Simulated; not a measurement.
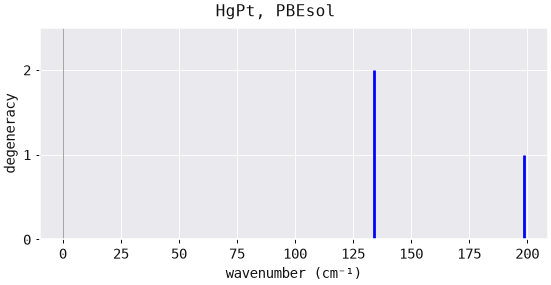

The plot gives the computed zone-centre optical phonon frequencies (the three acoustic modes are left out) for HgPt, space group P4/mmm (No. 123).

Cell as given: a = 2.866 Å, b = 2.866 Å, c = 3.764 Å, α = 90.00°, β = 90.00°, γ = 90.00°; 2 atoms.

Calculation: harmonic phonon frequencies at the zone centre with atoms at rest in the given cell, without the long-range term of polar modes, the three translations left out, imaginary frequencies are negative; plane waves with PAW datasets, Γ-centred k mesh. Level: PBEsol, no spin polarisation.

```csv
setting,value
wave cutoff,420 eV
k mesh,14×14×12
occupations,Fermi–Dirac
smearing width,0.15 eV
pressure,25 GPa
phonon method,linear response
```

This calculation gives: highest mode 198.8 cm⁻¹ and lowest optical mode 134.2 cm⁻¹.

Now the cell is expanded by 6.7 % in volume, to 16.49 Å³/atom, with shape and atoms relaxed (pressure 8 GPa against 25). Predict the effect.

The highest mode falls from 198.8 to 169.1 cm⁻¹ (−15 %) and the lowest optical mode falls from 134.2 to 113.3 cm⁻¹ (−16 %). The shift of the highest mode amounts to a Grüneisen parameter of 2.50.

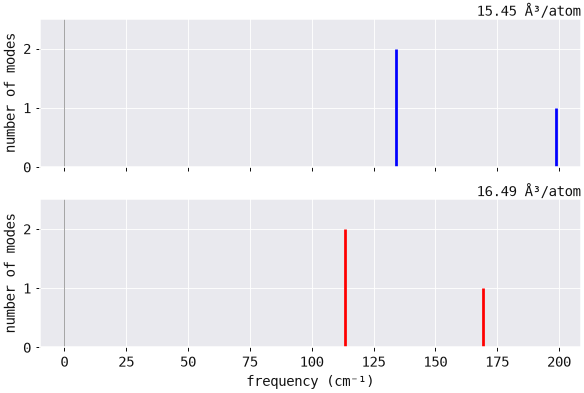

The two results together.

For both, limits of the calculation: metal sensitive to the k mesh.

Of two timed runs behind this (PBEsol phonon), the shorter took 96 s of wall time and the longer 1.7 min, on one thread of Arm Neoverse V2. Launch command: `dft run input.yaml --threads 1 --pin off --max-ram 3072MiB --backend cpu --events-out ev --progress --plain --runs-dir out`. The hosts were shared, so the times are rough. The program was a development build.
